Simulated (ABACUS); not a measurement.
## Single-point calculation at one volume of an equation of state of AgI

System: AgI (Fm-3m, 2 atoms in the cell).
Method: Kohn-Sham DFT of a periodic cell, PBEsol, SG15 ONCV 1.2 PBE, no spin polarisation (ABACUS 3.10.1).

The structure derives from a Materials Project entry. It belongs to a series of runs on one base structure; here: volume scaled by 0.94.

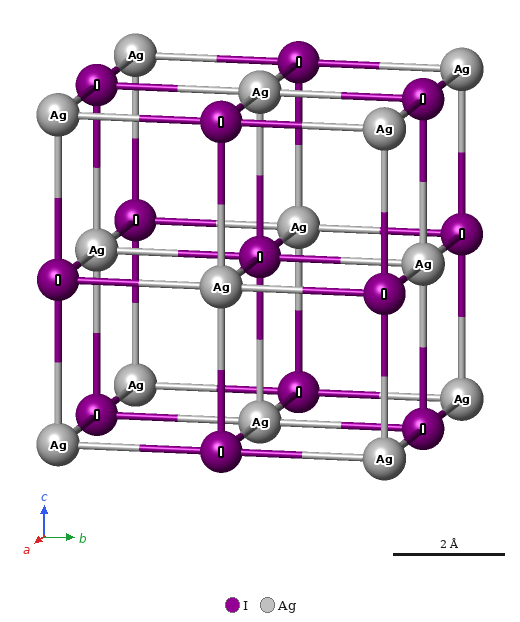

**Figure 1.** The structure (ball-and-stick view of the cell 4 times as large as that of the calculation, set on its symmetry axes, seen slightly off an axis). An atom can appear more than once, as a periodic image. Near neighbours in the periodic cell (some may lie outside the picture): I has 6 Ag at 3.02 Å; Ag has 6 I at 3.02 Å.

### Results in brief

| quantity | value |
| --- | --- |
| outcome | converged |
| space group (tolerance 0.01 Å) | Fm-3m (225) |
| electrons treated | 36 |
| free energy | −6610.2785 eV |
| Fermi energy | 11.058 eV |
| gap on the k-point mesh | 0.46 eV |
| pressure | −1.23 GPa |
| largest force (length of the vector) | under 0.001 eV/Å |
| hardware | 4 threads of Intel Xeon (Sapphire Rapids), 32 GiB of memory available, shared host |
| wall time | 6.5 s (CPU time 26 s) |
| peak memory | 0.44 GiB |

### The input
```
INPUT_PARAMETERS
suffix              AgI
calculation         scf
basis_type          pw
pseudo_dir          ./
latname             fcc
symmetry            1
dft_functional      pbesol
ecutwfc             82
pseudo_rcut         7
nspin               1
nbands              22
ks_solver           dav
smearing_method     fd
smearing_sigma      0.00367493
scf_thr             1e-08
scf_nmax            100
mixing_type         broyden
mixing_beta         0.7
cal_force           1
cal_stress          1
kpar                4
```

### File STRU
```
ATOMIC_SPECIES
I 126.9045 I_ONCV_PBE-1.2.upf
Ag 107.8682 Ag_ONCV_PBE-1.2.upf

LATTICE_CONSTANT
11.4197410245

ATOMIC_POSITIONS
Direct

I
0.0
1
0.5000000000 0.5000000000 0.5000000000 1 1 1

Ag
0.0
1
0.0000000000 0.0000000000 0.0000000000 1 1 1
```

### File KPT
```
K_POINTS
0
Gamma
6 6 6 0 0 0
```

Launched with:
```bash
OMP_NUM_THREADS=1 mpirun -np 4 abacus > log
```

### Output
```
ABACUS v3.10.1

               Atomic-orbital Based Ab-initio Computation at UStc

 ------------------------------------------------------------------------------------

 READING GENERAL INFORMATION
                           global_out_dir = OUT.AgI/
                           global_in_card = INPUT
                               pseudo_dir = ./
                              orbital_dir =
                                    DSIZE = 4
                                    GSIZE = 1

 READING UNITCELL INFORMATION
                                    ntype = 2
                  lattice constant (Bohr) = 11.4197
              lattice constant (Angstrom) = 6.04306

 READING ATOM TYPE 1
                               atom label = I
                      L=0, number of zeta = 1
                      L=1, number of zeta = 1
                      L=2, number of zeta = 1
             number of atom for this type = 1

 READING ATOM TYPE 2
                               atom label = Ag
                      L=0, number of zeta = 1
                      L=1, number of zeta = 1
                      L=2, number of zeta = 1
             number of atom for this type = 1

                        TOTAL ATOM NUMBER = 2
DIRECT COORDINATES
    atom                   x                   y                   z     mag                  vx                  vy                  vz
taud_I1            0.5000000000        0.5000000000        0.5000000000  0.0000        0.0000000000        0.0000000000        0.0000000000
taud_Ag1            0.0000000000        0.0000000000        0.0000000000  0.0000        0.0000000000        0.0000000000        0.0000000000

                          Volume (Bohr^3) = 372.313
                             Volume (A^3) = 55.1711

 Lattice vectors: (Cartesian coordinate: in unit of a_0)
                 -0.5                  +0                +0.5
                   +0                +0.5                +0.5
                 -0.5                +0.5                  +0
 Reciprocal vectors: (Cartesian coordinate: in unit of 2 pi/a_0)
                   -1                  -1                  +1
                   +1                  +1                  +1
                   -1                  +1                  -1
 The esolver type has been set to : ksdft_pw

                PAO radial cut off (Bohr) = 7

 Read in pseudopotential file is I_ONCV_PBE-1.2.upf
                     pseudopotential type = NC
          exchange-correlation functional = PBE
                 nonlocal core correction = 0
                        valence electrons = 17
                                     lmax = 2
                           number of zeta = 0
                     number of projectors = 6
                           L of projector = 0
                           L of projector = 0
                           L of projector = 1
                           L of projector = 1
                           L of projector = 2
                           L of projector = 2
 XC functional updated to : pbesol
          exchange-correlation functional = PBESOL
                PAO radial cut off (Bohr) = 7

 Read in pseudopotential file is Ag_ONCV_PBE-1.2.upf
                     pseudopotential type = NC
          exchange-correlation functional = PBE
                 nonlocal core correction = 0
                        valence electrons = 19
                                     lmax = 2
                           number of zeta = 0
                     number of projectors = 6
                           L of projector = 0
                           L of projector = 0
                           L of projector = 1
                           L of projector = 1
                           L of projector = 2
                           L of projector = 2
 XC functional updated to : pbesol
          exchange-correlation functional = PBESOL
     initial pseudo atomic orbital number = 0

 SETUP THE ELECTRONS NUMBER
             electron number of element I = 17
       total electron number of element I = 17
            electron number of element Ag = 19
      total electron number of element Ag = 19
            AUTOSET number of electrons:  = 36
                           occupied bands = 18
                                   NBANDS = 22
                                   NLOCAL = 18

%%%%%%%%%%%%%%%%%%%%%%%%%%%%%%%%%%%%%%%%%%%%%%%%%%%%%%%%%%%%%%%%%%%%%%%%%%%%%%%%%%%%%%%%%%%%%%%%%%%%%%%%%%
 Warning: the number of valence electrons in pseudopotential > 7 for I: [Kr] 4d10 5s2 5p5
 Warning: the number of valence electrons in pseudopotential > 11 for Ag: [Kr] 4d10 5s1
 Pseudopotentials with additional electrons can yield (more) accurate outcomes, but may be less efficient.
 If you're confident that your chosen pseudopotential is appropriate, you can safely ignore this warning.
%%%%%%%%%%%%%%%%%%%%%%%%%%%%%%%%%%%%%%%%%%%%%%%%%%%%%%%%%%%%%%%%%%%%%%%%%%%%%%%%%%%%%%%%%%%%%%%%%%%%%%%%%%

 SETUP THE PLANE WAVE BASIS
 energy cutoff for charge/potential (unit:Ry) = 328
            fft grid for charge/potential = [ 48, 48, 48 ]
                        fft grid division = [ 1, 1, 1 ]
        big fft grid for charge/potential = [ 48, 48, 48 ]
                                     nbxx = 110592
                                     nrxx = 110592

 SETUP PLANE WAVES FOR CHARGE/POTENTIAL
                    number of plane waves = 37461
                         number of sticks = 1483

 PARALLEL PW FOR CHARGE/POTENTIAL
     PROC   COLUMNS(POT)             PW
        1           1483          37461
 --------------- sum -------------------
        1           1483          37461
                            number of |g| = 364
                                  max |g| = 1083
                                  min |g| = 0

----------- Double Check Mixing Parameters Begin ------------
mixing_type: broyden
mixing_beta: 0.7
mixing_gg0: 1
mixing_gg0_min: 0.1
mixing_ndim: 8
----------- Double Check Mixing Parameters End ------------

 LATTICE VECTORS: (CARTESIAN COORDINATE: IN UNIT OF A0)
                 -0.5                  +0                +0.5
                   +0                +0.5                +0.5
                 -0.5                +0.5                  +0
                       right hand lattice = 1
                                   NORM_A = 0.707107
                                   NORM_B = 0.707107
                                   NORM_C = 0.707107
                           ALPHA (DEGREE) = 60
                           BETA  (DEGREE) = 60
                           GAMMA (DEGREE) = 60

 The lattice vectors have been changed (STRU_SIMPLE.cif)

(for optimal symmetric configuration:)
                             BRAVAIS TYPE = 3
                     BRAVAIS LATTICE NAME = 03. Cubic F (face-centered)
                                    ibrav = 3
                                    IBRAV = 3
                                  BRAVAIS = FACE CENTERED CUBIC
                       LATTICE CONSTANT A = 1
Original cell was already a primitive cell.
                        ROTATION MATRICES = 48
              PURE POINT GROUP OPERATIONS = 48
                   SPACE GROUP OPERATIONS = 48
                              POINT GROUP = O_h
               POINT GROUP IN SPACE GROUP = O_h

 SETUP K-POINTS
                                    nspin = 1
                   Input type of k points = Monkhorst-Pack(Gamma)
                                   nkstot = 216
                       right hand lattice = 1
(for reciprocal lattice: )
                             BRAVAIS TYPE = 2
                     BRAVAIS LATTICE NAME = 02. Cubic I (body-centered)
                                    ibrav = 2
                       right hand lattice = 1
(for k-lattice: )
                             BRAVAIS TYPE = 2
                     BRAVAIS LATTICE NAME = 02. Cubic I (body-centered)
                                    ibrav = 2
                       right hand lattice = 1
                        ROTATION MATRICES = 48
                               nkstot_ibz = 16
K-POINTS REDUCTION ACCORDING TO SYMMETRY
     IBZ    DIRECT_X    DIRECT_Y    DIRECT_Z  WEIGHT  ibz2bz
       1  0.00000000  0.00000000  0.00000000  0.0046       0
       2  0.16666667  0.16666667  0.16666667  0.0370       1
       3  0.33333333  0.33333333  0.33333333  0.0370       2
       4  0.50000000  0.50000000  0.50000000  0.0185       3
       5  0.16666667  0.16666667  0.00000000  0.0278       7
       6  0.33333333  0.33333333  0.16666667  0.1111       8
       7  0.50000000  0.50000000  0.33333333  0.1111       9
       8  0.50000000  0.33333333  0.33333333  0.1111      10
       9  0.33333333  0.16666667  0.16666667  0.0556      11
      10  0.33333333  0.33333333  0.00000000  0.0278      14
      11  0.50000000  0.50000000  0.16666667  0.1111      15
      12 -0.33333333  0.33333333  0.33333333  0.0556      16
      13  0.50000000  0.50000000  0.00000000  0.0139      21
      14  0.50000000  0.33333333  0.16666667  0.1111      51
      15  0.50000000  0.33333333 -0.33333333  0.1111      52
      16  0.50000000  0.33333333 -0.16666667  0.0556      58

                               nkstot now = 16
[... K-POINTS DIRECT COORDINATES: 16 rows ...]

           k-point number in this process = 4
       minimum distributed K point number = 4
[... stars of the k points ...]

[... K-POINTS CARTESIAN COORDINATES: 4 rows ...]

[... K-POINTS DIRECT COORDINATES: 4 rows ...]

 SETUP PLANE WAVES FOR WAVE FUNCTIONS
     energy cutoff for wavefunc (unit:Ry) = 82
              fft grid for wave functions = [ 48, 48, 48 ]
                    number of plane waves = 5577
                         number of sticks = 421

 PARALLEL PW FOR WAVE FUNCTIONS
     PROC   COLUMNS(POT)             PW
        1            421           5577
 --------------- sum -------------------
        1            421           5577

 SETUP NONLOCAL PSEUDOPOTENTIALS IN PLANE WAVE BASIS
 I non-local projectors:
 projector 1 L=0
 projector 2 L=0
 projector 3 L=1
 projector 4 L=1
 projector 5 L=2
 projector 6 L=2
 Ag non-local projectors:
 projector 1 L=0
 projector 2 L=0
 projector 3 L=1
 projector 4 L=1
 projector 5 L=2
 projector 6 L=2
      TOTAL NUMBER OF NONLOCAL PROJECTORS = 36

 Init Non-Local PseudoPotential table :
 Init Non-Local-Pseudopotential done.

                                     npwx = 4699

 -------------------------------------------
 SELF-CONSISTENT
 -------------------------------------------
                                 init_chg = atomic

 PW ALGORITHM --------------- ION=   1  ELEC=   1--------------------------------

 Notice: Threshold on eigenvalues was too large.
 hsover_error=0.36 > DRHO=0.0833208
 Origin diag ethr = 0.01
 New diag ethr = 0.000231447

 Density error is 0.0846135267808
                          Error Threshold = 0.000231446635858
----------------------------------------------------------
     Energy           Rydberg                 eV
----------------------------------------------------------
 E_KohnSham     -485.8150008061      -6609.8521848381
 E_Harris       -482.2511000260      -6561.3628271209
 E_Fermi        0.7877924635         10.7184663444
----------------------------------------------------------

 PW ALGORITHM --------------- ION=   1  ELEC=   2--------------------------------

 Density error is 0.0280862416953
                          Error Threshold = 0.000235037574391
----------------------------------------------------------
     Energy           Rydberg                 eV
----------------------------------------------------------
 E_KohnSham     -485.8394789280      -6610.1852267715
 E_Harris       -487.8539300088      -6637.5932398127
 E_Fermi        0.8212547262         11.1737437858
----------------------------------------------------------

 PW ALGORITHM --------------- ION=   1  ELEC=   3--------------------------------

 Density error is 0.000516849718587
                          Error Threshold = 7.80173380424e-05
----------------------------------------------------------
     Energy           Rydberg                 eV
----------------------------------------------------------
 E_KohnSham     -485.8461839392      -6610.2764531292
 E_Harris       -485.4884433170      -6605.4091422611
 E_Fermi        0.8091506050         11.0090587682
----------------------------------------------------------

 PW ALGORITHM --------------- ION=   1  ELEC=   4--------------------------------

 Density error is 1.2528663429e-05
                          Error Threshold = 1.43569366274e-06
----------------------------------------------------------
     Energy           Rydberg                 eV
----------------------------------------------------------
 E_KohnSham     -485.8463300582      -6610.2784411801
 E_Harris       -485.8618686246      -6610.4898542226
 E_Fermi        0.8126555152         11.0567455181
----------------------------------------------------------

 PW ALGORITHM --------------- ION=   1  ELEC=   5--------------------------------

 Density error is 1.89787189306e-06
                          Error Threshold = 3.48018428584e-08
----------------------------------------------------------
     Energy           Rydberg                 eV
----------------------------------------------------------
 E_KohnSham     -485.8463333976      -6610.2784866148
 E_Harris       -485.8397992490      -6610.1895849630
 E_Fermi        0.8125859857         11.0557995202
----------------------------------------------------------

 PW ALGORITHM --------------- ION=   1  ELEC=   6--------------------------------

 Density error is 7.74952142978e-08
                          Error Threshold = 5.2718663696e-09
----------------------------------------------------------
     Energy           Rydberg                 eV
----------------------------------------------------------
 E_KohnSham     -485.8463335305      -6610.2784884238
 E_Harris       -485.8459959218      -6610.2738950206
 E_Fermi        0.8127038752         11.0574034900
----------------------------------------------------------

 PW ALGORITHM --------------- ION=   1  ELEC=   7--------------------------------

 Density error is 3.40769883725e-09
                          Error Threshold = 2.1526448416e-10
----------------------------------------------------------
     Energy           Rydberg                 eV
----------------------------------------------------------
 E_KohnSham     -485.8463335423      -6610.2784885832
 E_KS(sigma->0) -485.8463224346      -6610.2783374564
 E_Harris       -485.8467047424      -6610.2835390205
 E_band         -47.0421488123       -640.0412700106
 E_one_elec     -247.4662104689      -3366.9505248443
 E_Hartree      130.5119738303       1775.7065013189
 E_xc           -46.2816246019       -629.6938072829
 E_Ewald        -322.6104500865      -4389.3403555213
 E_entropy(-TS) -0.0000222152        -0.0003022536
 E_descf        0.0000000000         0.0000000000
 E_exx          0.0000000000         0.0000000000
 E_Fermi        0.8127186062         11.0576039149
----------------------------------------------------------

 charge density convergence is achieved
 final etot is -6610.2784886 eV
 EFERMI = 11.057603915 eV

 STATE ENERGY(eV) AND OCCUPATIONS    NSPIN == 1
 1/4 kpoint (Cartesian) = 0.0000 0.0000 0.0000 (4645 pws)
       1       -80.1389     0.00925926
       2       -43.5007     0.00925926
       3       -43.5007     0.00925926
       4       -43.5007     0.00925926
       5       -33.9225     0.00925926
       6       -33.9225     0.00925926
       7       -33.9205     0.00925926
       8       -33.9205     0.00925926
       9       -33.9205     0.00925926
      10       -2.40720     0.00925926
      11        7.39792     0.00925926
      12        7.39792     0.00925926
      13        7.44534     0.00925926
      14        7.44534     0.00925926
      15        7.44534     0.00925926
      16        9.33960     0.00925926
      17        9.33960     0.00925926
      18        9.33960     0.00925926
      19        11.7291    1.36227e-08
      20        18.8884    8.90127e-71
      21        18.8884    8.90127e-71
      22        18.8884    8.90127e-71

 2/4 kpoint (Cartesian) = -0.16667 0.16667 0.16667 (4699 pws)
       1       -80.1389      0.0740741
       2       -43.5009      0.0740741
       3       -43.5008      0.0740741
       4       -43.5008      0.0740741
       5       -33.9225      0.0740741
       6       -33.9225      0.0740741
       7       -33.9205      0.0740741
       8       -33.9204      0.0740741
       9       -33.9204      0.0740741
      10       -2.26016      0.0740741
      11        7.08037      0.0740741
      12        7.08037      0.0740741
      13        7.15620      0.0740741
      14        7.49887      0.0740741
      15        7.49887      0.0740741
      16        8.33467      0.0740741
      17        9.76695      0.0740741
      18        9.76695      0.0740741
      19        13.0881    1.70850e-19
      20        17.3499    1.64362e-56
      21        18.1663    1.33260e-63
      22        18.1663    1.33260e-63

 3/4 kpoint (Cartesian) = -0.33333 0.33333 0.33333 (4693 pws)
       1       -80.1389      0.0740741
       2       -43.5013      0.0740741
       3       -43.5009      0.0740741
       4       -43.5009      0.0740741
       5       -33.9223      0.0740741
       6       -33.9223      0.0740741
       7       -33.9204      0.0740741
       8       -33.9202      0.0740741
       9       -33.9202      0.0740741
      10       -1.93035      0.0740741
      11        5.99139      0.0740741
      12        6.63277      0.0740741
      13        6.63277      0.0740741
      14        7.61938      0.0740741
      15        7.61938      0.0740741
      16        8.01350      0.0740741
      17        10.4624      0.0740736
      18        10.4624      0.0740736
      19        14.0666    5.41425e-28
      20        16.6139    4.05448e-50
      21        16.6139    4.05448e-50
      22        16.7149    5.38570e-51

 4/4 kpoint (Cartesian) = -0.50000 0.50000 0.50000 (4664 pws)
       1       -80.1389      0.0370370
       2       -43.5015      0.0370370
       3       -43.5009      0.0370370
       4       -43.5009      0.0370370
       5       -33.9223      0.0370370
       6       -33.9223      0.0370370
       7       -33.9203      0.0370370
       8       -33.9201      0.0370370
       9       -33.9201      0.0370370
      10       -1.74195      0.0370370
      11        5.39649      0.0370370
      12        6.45630      0.0370370
      13        6.45630      0.0370370
      14        7.68197      0.0370370
      15        7.68197      0.0370370
      16        8.02786      0.0370370
      17        10.7929      0.0368521
      18        10.7929      0.0368521
      19        13.9311    4.07416e-27
      20        15.9712    7.75714e-45
      21        15.9712    7.75714e-45
      22        16.8995    6.71206e-53

------------------------------------------------------------------------------------------
 TOTAL-FORCE (eV/Angstrom)
------------------------------------------------------------------------------------------
                        I1         0.0000000000         0.0000000000         0.0000000000
                       Ag1         0.0000000000         0.0000000000         0.0000000000
------------------------------------------------------------------------------------------

----------------------------------------------------------------
 TOTAL-STRESS (KBAR)
----------------------------------------------------------------
       -12.2726087623        -0.0000000000        -0.0000000000
        -0.0000000000       -12.2726087623         0.0000000000
         0.0000000000         0.0000000000       -12.2726087623
----------------------------------------------------------------
 TOTAL-PRESSURE: -12.272609 KBAR

 --------------------------------------------
 !FINAL_ETOT_IS -6610.2784885831742940 eV
 --------------------------------------------
```
